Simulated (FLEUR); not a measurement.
# Energy of TlI along an even scaling of the cell

System: TlI (Pm-3m, 2 atoms in the cell).
Method: Kohn-Sham DFT of a periodic cell, LDA, all-electron, no spin polarisation (FLEUR MaX-R8.1 (later development tree)).

The 5 runs differ only in the geometry, by an even scaling of the cell at fixed fractional positions. The structure derives from an entry of the Crystallography Open Database.

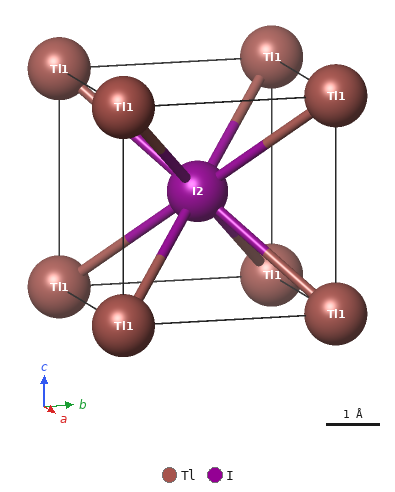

Figure 1. The structure of run 3 (ball-and-stick view of the cell of the calculation, seen slightly off an axis; atoms are numbered from 1 in the order of the input). An atom can appear more than once, as a periodic image.

## Input of run 3
```
<?xml version="1.0" encoding="UTF-8" standalone="no"?>
<fleurInput fleurInputVersion="0.39">
   <comment>
      TlI                                                                                                 
   </comment>
   <calculationSetup>
      <cutoffs Kmax="4.1" Gmax="12.7" GmaxXC="12.7" numbands="0"/>
      <scfLoop itmax="60" minDistance="0.00001" maxIterBroyd="15" imix="Anderson" alpha="0.05" precondParam="0.0" spinf="2.0" sdNocoIR="T"/>
      <coreElectrons ctail="T" frcor="F" kcrel="0" coretail_lmax="0"/>
      <xcFunctional name="vwn" relativisticCorrections="F"/>
      <magnetism jspins="1"/>
      <soc l_soc="F" theta="0.0" phi="0.0" spav="F"/>
      <expertModes spex="0" secvar="F"/>
      <geometryOptimization l_f="F" forcealpha="1.0" forcemix="BFGS" epsdisp="0.00001" epsforce="0.00001"/>
      <ldaU l_linMix="F" mixParam="0.05" spinf="1.0"/>
   </calculationSetup>
   <cell>
      <bzIntegration valenceElectrons="42.0" mode="hist" fermiSmearingEnergy="0.00183747">
         <kPointListSelection listName="default-1"/>
         <!-- k-points included here -->
         <xi:include xmlns:xi="http://www.w3.org/2001/XInclude" href="kpts.xml"> </xi:include>
      </bzIntegration>
      <!-- symmetry operations included here -->
      <xi:include xmlns:xi="http://www.w3.org/2001/XInclude" href="sym.xml"> </xi:include>
      <bulkLattice scale="1.0000000000">
         <bravaisMatrix>
            <row-1>    7.9330702710708003     0.0000000000000000     0.0000000000000000</row-1>
            <row-2>    0.0000000000000000     7.9330702710708003     0.0000000000000000</row-2>
            <row-3>    0.0000000000000000     0.0000000000000000     7.9330702710708003</row-3>
         </bravaisMatrix>
      </bulkLattice>
   </cell>
   <atomSpecies>
      <species name="Thallium (Tl)" element="Tl" atomicNumber="81">
         <mtSphere radius="2.66" gridPoints="879" logIncrement="0.015"/>
         <atomicCutoffs lmax="10" lnonsphr="10"/>
         <electronConfig flipSpins="F">
            <coreConfig>(1s1/2) (2s1/2) (2p1/2) (2p3/2) (3s1/2) (3p1/2) (3p3/2) (4s1/2) (3d3/2) (3d5/2) (4p1/2) (4p3/2) (4d3/2) (4d5/2) (4f5/2) (4f7/2) (5s1/2)</coreConfig>
            <valenceConfig>(5p1/2) (5p3/2) (6s1/2) (5d3/2) (5d5/2) (6p1/2) (6p3/2)</valenceConfig>
            <stateOccupation state="(6p1/2)" spinUp="0.166667" spinDown="0.166667"/>
            <stateOccupation state="(6p3/2)" spinUp="0.333333" spinDown="0.333333"/>
         </electronConfig>
         <energyParameters s="6" p="6" d="5" f="5"/>
         <lo type="SCLO" l="1" n="5" eDeriv="0"/>
         <lo type="SCLO" l="1" n="5" eDeriv="1"/>
         <lo type="SCLO" l="0" n="6" eDeriv="2"/>
         <lo type="SCLO" l="2" n="5" eDeriv="2"/>
         <lo type="SCLO" l="3" n="5" eDeriv="2"/>
      </species>
      <species name="Iodine (I)" element="I" atomicNumber="53">
         <mtSphere radius="2.66" gridPoints="879" logIncrement="0.015"/>
         <atomicCutoffs lmax="10" lnonsphr="10"/>
         <electronConfig flipSpins="F">
            <coreConfig>(1s1/2) (2s1/2) (2p1/2) (2p3/2) (3s1/2) (3p1/2) (3p3/2) (4s1/2) (3d3/2) (3d5/2)</coreConfig>
            <valenceConfig>(4p1/2) (4p3/2) (5s1/2) (4d3/2) (4d5/2) (5p1/2) (5p3/2)</valenceConfig>
            <stateOccupation state="(5p1/2)" spinUp="0.833333" spinDown="0.833333"/>
            <stateOccupation state="(5p3/2)" spinUp="1.666667" spinDown="1.666667"/>
         </electronConfig>
         <energyParameters s="5" p="5" d="5" f="4"/>
         <lo type="SCLO" l="1" n="4" eDeriv="0"/>
         <lo type="SCLO" l="1" n="4" eDeriv="1"/>
         <lo type="SCLO" l="2" n="4" eDeriv="0"/>
         <lo type="SCLO" l="2" n="4" eDeriv="1"/>
         <lo type="SCLO" l="0" n="5" eDeriv="2"/>
         <lo type="SCLO" l="3" n="4" eDeriv="2"/>
      </species>
   </atomSpecies>
   <atomGroups>
      <atomGroup species="Thallium (Tl)">
         <relPos label="                   1">.0000000000 .0000000000 .0000000000</relPos>
         <force calculate="T" relaxXYZ="TTT"/>
      </atomGroup>
      <atomGroup species="Iodine (I)">
         <relPos label="                   2">1.000/2.000 1.000/2.000 1.000/2.000</relPos>
         <force calculate="T" relaxXYZ="TTT"/>
      </atomGroup>
   </atomGroups>
   <output dos="F" band="F" slice="F">
      <checks vchk="F" cdinf="F"/>
      <bandDOS minEnergy="-.5*Htr" maxEnergy="0.5*Htr" sigma="0.015" storeEVData="T"/>
      <vacuumDOS vacdos="F" integ="F" star="F" nstars="0" locx1="0.0" locy1="0.0" locx2="0.0" locy2="0.0" nstm="0" tworkf="0.0"/>
      <unfoldingBand unfoldBand="F" supercellX="1" supercellY="1" supercellZ="1"/>
      <plotting iplot="0" polar="F">
         <plot TwoD="T" vec1="  1.0  0.0  0.0" vec2="  0.0  1.0  0.0" vec3="  0.0  0.0  1.0" zero="  0.0  0.0  0.0" file="plot"/>
      </plotting>
      <chargeDensitySlicing numkpt="0" minEigenval="0.0" maxEigenval="0.0" nnne="0" pallst="F"/>
      <specialOutput eonly="F"/>
      <moessbauerParams electricFieldGradient="T" isomerShift="T" coreHyperfine="T" valenceHyperfine="T"/>
      <magneticCircularDichroism mcd="F" energyLo="-10.0" energyUp="0.0"/>
   </output>
  <!-- We include the file relax.xml here to enable relaxations (see documentation) -->
  <xi:include xmlns:xi="http://www.w3.org/2001/XInclude" href="relax.xml"> <xi:fallback/> </xi:include>
</fleurInput>
```

Command:
```bash
inpgen -f crystal.txt -profile fastHighL; fleur_MPI
```

Run 2 has the same physical settings and fractional positions; its lattice vectors (Å) are:
```
   4.141263    0.000000    0.000000
   0.000000    4.141263    0.000000
   0.000000    0.000000    4.141263
```

## Results, with one run withheld

| run | volume per atom (Å³) | free energy per atom, from the lowest run given (meV) | gap on the mesh (eV) |
| --- | --- | --- | --- |
| 1 | 34.772 | 0.00 | 1.25 |
| 2 | 35.511 | ? | ? |
| 3 | 36.991 | 21.82 | 1.47 |
| 4 | 38.471 | 44.32 | 1.60 |
| 5 | 39.211 | 57.43 | 1.65 |

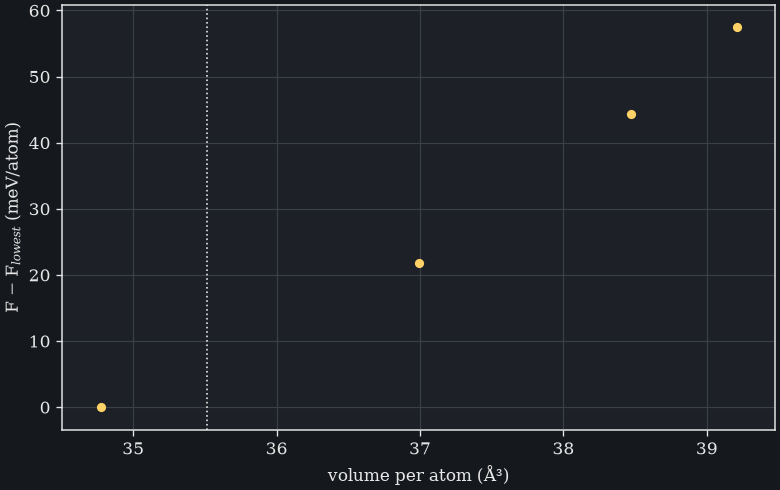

Figure 2. Free energy per atom of the runs given; the dotted line marks run 2.

Estimate the energy of run 2 from the others.

A quadratic polynomial in V^(−2/3) (the Birch–Murnaghan form), fitted to the 4 runs given, misses them by at most 0.02 meV per atom. With x = V^(−2/3) − 0.08958 Å⁻², it reads F = 26.031 − 8812.2 x + 6.3912e+05 x² (meV per atom). At run 2 it gives 5.44 meV per atom, and the run itself gives 5.33. The fit has no minimum inside this range. The gap on the mesh goes, without turning, from 1.25 eV in run 1 to 1.65 eV in run 5; run 2 has 1.33 eV. These are gaps of this functional on this mesh, which can miss the band edges; they aren't the measured gap.

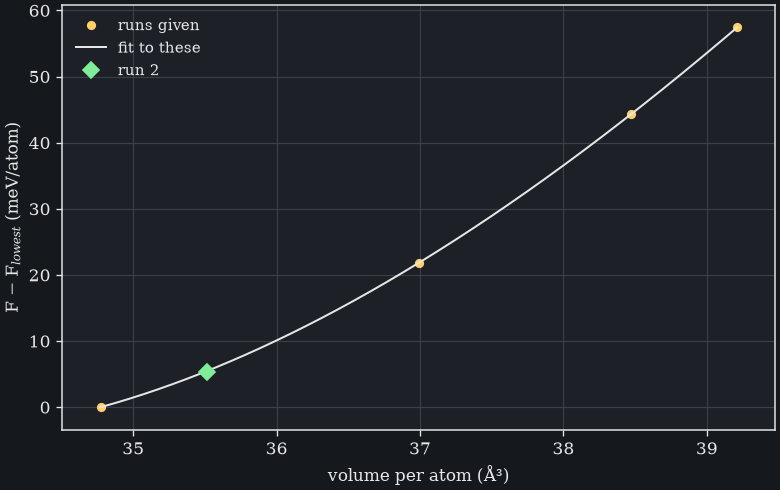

Figure 3. The fit and the withheld run.

## Output (run 2)
```
Welcome to FLEUR        (www.flapw.de)
      MaX-Release 8.1          (www.max-centre.eu)

 ========== k-point set info ==========
 Selected k-point list: default-1
 k-point list type: mesh
 6 x 6 x 6
 Number of k points: 20

 ------------Calculation Setup---------------------------
 Number of MPI-tasks      :            1
 Number of PE/node        :            1
 Number of OMP-threads    :            1
 Most efficient MPI parallelization for:
           1           2           4           5          10          20
 Additional eigenvalue parallelization possible
 Number of basis functions:          671
 Approximate size of matrices (H+S) per k-point:         0.007 GB
 --------------------------------------------------------

 Iteration:     1   Distance:       7.59188350 me/bohr^3

 Iteration:     2   Distance:       7.12256503 me/bohr^3

 Iteration:     3   Distance:       2.94152506 me/bohr^3

 Iteration:     4   Distance:       0.76492630 me/bohr^3

 Iteration:     5   Distance:       0.57500858 me/bohr^3

 Iteration:     6   Distance:       0.10603330 me/bohr^3

 Iteration:     7   Distance:       0.06120525 me/bohr^3

 Iteration:     8   Distance:       0.02480826 me/bohr^3

 Iteration:     9   Distance:       0.00387116 me/bohr^3

 Iteration:    10   Distance:       0.00496756 me/bohr^3

 Iteration:    11   Distance:       0.00051115 me/bohr^3

 Iteration:    12   Distance:       0.00011797 me/bohr^3

 Iteration:    13   Distance:       0.00013208 me/bohr^3

 Iteration:    14   Distance:       0.00001030 me/bohr^3

 Iteration:    15   Distance:       0.00000058 me/bohr^3

 ********************************************************************
 Run finished successfully
 Stop message:
   all done
 ********************************************************************
```

Notes: Spin–orbit coupling is left out, which matters for Tl.

Time and hardware: 5 timed runs behind this (LDA equation of state; inputs of 2 atoms) took 94 s to 2 min of wall time each (median 1.8 min), on one thread of Intel Xeon at 2.5 GHz (Skylake/Cascade Lake). The hosts were shared, so the times are rough.
